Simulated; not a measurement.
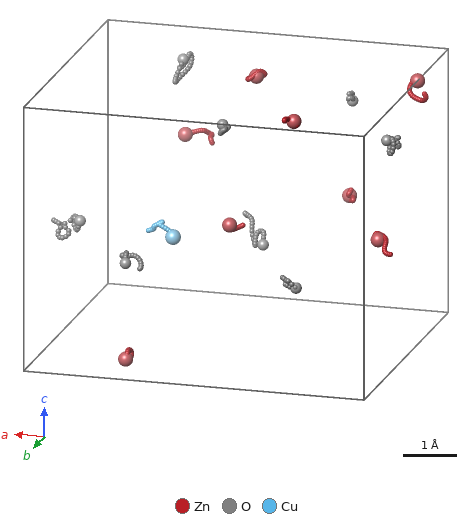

First-principles dynamics of ZnO with an interstitial Cu (17 atoms in the cell, charge +1), 170 fs long. It starts from the last geometry of an earlier run, with fresh velocities. Dots mark each atom's position at evenly spaced times, in the colour of its element; spheres stand at the starting positions. Seen from a free direction in the simulation cell.

The calculation used DFT LDA, scalar-relativistic, plane waves, PAW. Set-up: plane-wave cutoff 420 eV; k-point mesh 2 × 2 × 2; Fermi-Dirac smearing 0.05 eV; constant energy (NVE); velocities drawn for 840 K; time step 1 fs.

**What do the traces tell about the motion?**

Root-mean-square distances from the starting positions over the second half, with the common drift of all atoms taken out: Cu 0.40 Å, O 0.32 Å, Zn 0.30 Å. Against the typical shortest distance between atoms in the first frame, about 1.9 Å these are wide excursions, but the first-neighbour bonds of the start all hold: the network flexes, or its layers or units shift against each other, without breaking. Over the second half the temperature averages 629 K (spread ±76 K). The potential energy in the second half lies on average 25.6 meV per atom above the first frame. The total energy stays between −0.037 and 0.049 meV per atom of its start. A straight-line fit has a slope that amounts to −0.0094 meV per atom over 170 fs (under 0.1 % of the mean kinetic energy), its mean offset in the second half is under 0.1 %, and the ripple about the line is 0.2 % of the kinetic energy's fluctuation. With a drift under 2 % and a ripple under 7 %, the integration is accurate.

Limits of the set-up: the periodic images lie only 5.2 Å apart, so the values are limited by the cell's size; the cell is charged, on a uniform background, and energies carry no finite-size correction.

The run took 18 min on 1 thread of Arm Neoverse V1, with other jobs on the host, peak memory 0.66 GiB.

PAW datasets: the set soft_1.
